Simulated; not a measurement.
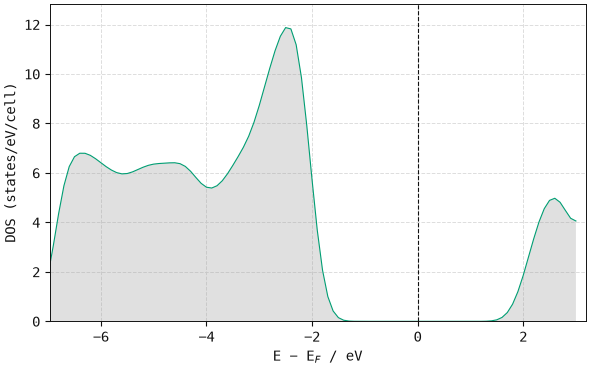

Density of states. Energies are counted from the Fermi level. The DOS curve is built from the levels of the k mesh with Gaussians 0.55 eV wide, which also blur the band edges; ripples of that width can come from the mesh.

System: LiTaO₃, space group R3c, 10 atoms in the primitive cell, relaxed with r2SCAN.

```
Li Ta O
1.0
     2.56827    1.48279    4.60008
    -2.56827    1.48279    4.60008
     0.00000   -2.96558    4.60008
Li Ta O
2 2 6
Direct
  0.71724 0.71724 0.71724
  0.21724 0.21724 0.21724
  0.00029 0.00029 0.00029
  0.50029 0.50029 0.50029
  0.77509 0.38428 0.13490
  0.88428 0.27509 0.63490
  0.63490 0.88428 0.27509
  0.27509 0.63490 0.88428
  0.38428 0.13490 0.77509
  0.13490 0.77509 0.38428
```

Method: PBE, built-in PAW set, no spin polarisation, no spin-orbit coupling, 6×6×6 k mesh, 420 eV cutoff, Fermi-Dirac smearing of 0.02 eV.

Question: Is there a gap at the Fermi level, and how wide?

Answer: There is a gap; over the k points computed it is 3.92 eV.

Question: Where is the tallest peak of the filled states in the window?

Answer: Within the window shown, the tallest peak of the filled states lies 0.5 eV under the valence-band top, at about 12 states per eV and cell.

Spin-orbit coupling is left out, which matters for Ta. LDA, GGA and most meta-GGA functionals understate gaps. The cell is at 5 GPa in this functional. The cell comes from a database of computed structures, and whether it is the stable form of this composition wasn't checked.

The PBE band structure behind this (10 atoms in its input) needed 8.8 s of wall time on 4 threads of Arm Neoverse V1. Launch command: `dft run input.yaml --threads 4 --pin off --max-ram 6451MiB --backend cpu --events-out ev --progress --plain --runs-dir out`. The host was shared with other jobs. The program was a development build.
